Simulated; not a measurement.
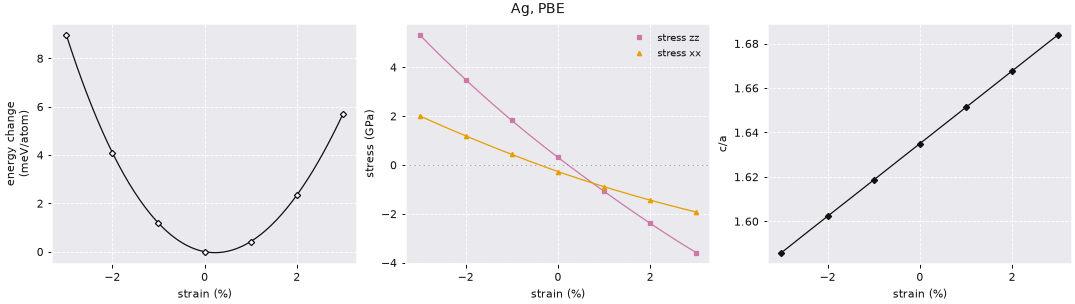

Caption: Energy change, stress zz, c/a and stress xx against strain for Ag, space group P6_3/mmc (No. 194).

The stress yy equals the stress xx.

The energy rises on both sides of the starting structure, which is therefore the lowest of these points. The energy change is 8.98 meV/atom at strain −3 % and 5.70 meV/atom at 3 %; the lowest computed point is at strain 0 % (0.00 meV/atom), and no other minimum shows. The stress zz falls from 5.33 GPa at strain −3 % to −3.59 GPa at 3 %, and changes sign near 0 %. The c/a rises from 1.5859 at strain −3 % to 1.6840 at 3 %. The stress xx falls from 2.01 GPa at strain −3 % to −1.93 GPa at 3 %, and changes sign near 0 %.

Calculation: energy, stress and cell of a relaxed crystal along a series of strains, atoms and what the cell freedom names relaxed within the symmetry; stress is positive in compression; plane waves with PAW datasets, Γ-centred k mesh; energies extrapolated to zero smearing. Level: PBE, no spin polarisation.

wave cutoff 420 eV; k mesh 21×21×12; occupations Gaussian; smearing width 0.1 eV; strain kind stretch along c with a and b held; cell freedom cell held, only c stretched.

Cell as given: a = 2.935 Å, b = 2.935 Å, c = 4.798 Å, α = 90.00°, β = 90.00°, γ = 120.00°; 2 atoms.

Note: given cell holds a small stress on this mesh.

One of the inputs:
```
crystal:
  lattice:
    - [2.9345933425, 0.0, 0.0]
    - [-1.4672966713, 2.5414323844, 0.0]
    - [0.0, 0.0, 4.7979080093]
  atoms:
    - { symbol: Ag, position: [0.3333333333, 0.6666666667, 0.25] }
    - { symbol: Ag, position: [0.6666666667, 0.3333333333, 0.75] }
basis:
  ecutwfc: 420
kpoints:
  mp_grid: { grid: [21, 21, 12] }
hamiltonian:
  xc: pbe
scf:
  occupations: { method: gaussian, width: 0.1 }
output:
  forces: true
  stress: true
  eigenvalues: true
```

Command:
```bash
dft run input.yaml --threads 1 --pin off --max-ram 1331MiB --backend cpu --events-out ev --progress --plain --runs-dir out
```

Cost: 7 timed runs behind this (PBE single point; inputs of 2 atoms) took 10 to 38 s of wall time each (median 31 s), on one thread of Intel Xeon 6975P-C (Granite Rapids), where recorded. Some hosts were shared with other jobs. The program was a development build.
